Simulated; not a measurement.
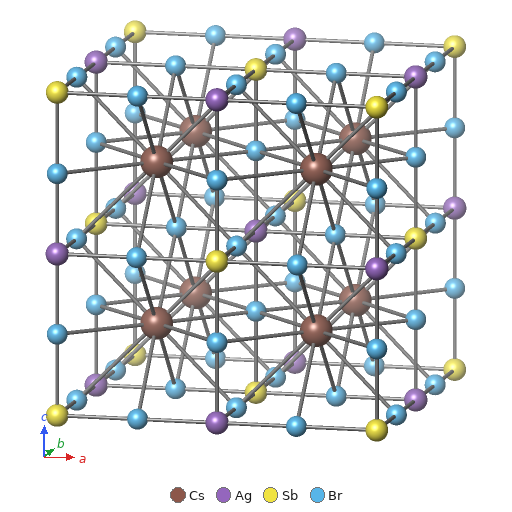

System: Cs₂AgSbBr₆, space group Fm-3m (No. 225). The picture shows the conventional cell.

Structure:
```cif
data_structure
_symmetry_space_group_name_H-M 'P 1'
_symmetry_Int_Tables_number 1
_cell_length_a 7.8362
_cell_length_b 7.8362
_cell_length_c 7.8362
_cell_angle_alpha 60.000
_cell_angle_beta 60.000
_cell_angle_gamma 60.000
_cell_volume 340.25
loop_
_atom_site_label
_atom_site_type_symbol
_atom_site_fract_x
_atom_site_fract_y
_atom_site_fract_z
_atom_site_occupancy
Cs1 Cs 0.75000 0.75000 0.75000 1
Cs2 Cs 0.25000 0.25000 0.25000 1
Ag1 Ag 0.50000 0.50000 0.50000 1
Sb1 Sb 0.00000 0.00000 0.00000 1
Br1 Br 0.74854 0.25146 0.25146 1
Br2 Br 0.25146 0.25146 0.74854 1
Br3 Br 0.25146 0.74854 0.74854 1
Br4 Br 0.25146 0.74854 0.25146 1
Br5 Br 0.74854 0.25146 0.74854 1
Br6 Br 0.74854 0.74854 0.25146 1
```

How it was computed, with an electronic-structure code: third-order Birch-Murnaghan fit to density functional energies at scaled volumes of the given relaxed cell, shape and atoms relaxed at each volume (as far as symmetry leaves them free); energies count from the fitted minimum; plane waves with PAW datasets, Γ-centred k mesh. Level: PBEsol, no spin polarisation.

wave cutoff 420 eV; k mesh 4×4×4; occupations Gaussian; smearing width 0.02 eV.

Predict the energy above the minimum against volume. The volume takes the values 29.942, 30.963, 31.983, 33.004, 34.025, 35.046, 36.066, 37.427 Å³/atom.

A third-order Birch–Murnaghan fit gives V0 = 34.03 Å³/atom, B0 = 27.2 GPa and B′ = 5.6. The energy above the minimum is 55.1 meV/atom at volume 29.942 Å³/atom and 23.3 meV/atom at 37.427 Å³/atom; the lowest computed point is at volume 34.025 Å³/atom (0.0 meV/atom).

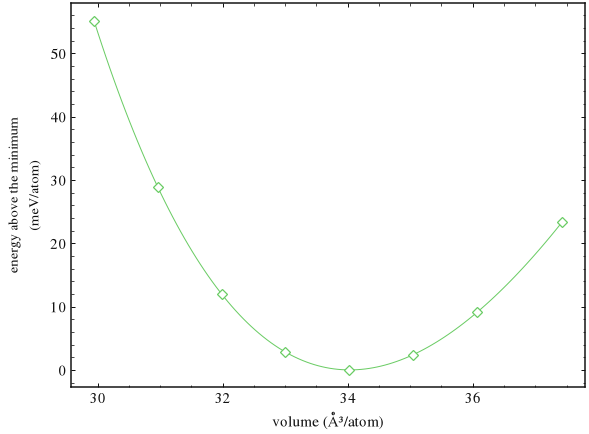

Limits of the calculation: a crossing between the sampled k points may be missed; coarse k mesh.

Wall time of the runs with 10 atoms in the input, where recorded: PBEsol relaxation (7 runs), 11 to 13 s each; PBEsol cell relaxation, 30 s. They ran on 2 threads of Intel Xeon Platinum 8375C (Ice Lake). Launch command: `dft run input.yaml --threads 2 --pin off --max-ram 5120MiB --backend cpu --events-out ev --progress --plain --runs-dir out`. This isn't a like-for-like benchmark. The hosts were shared with other jobs. The program was a development build.
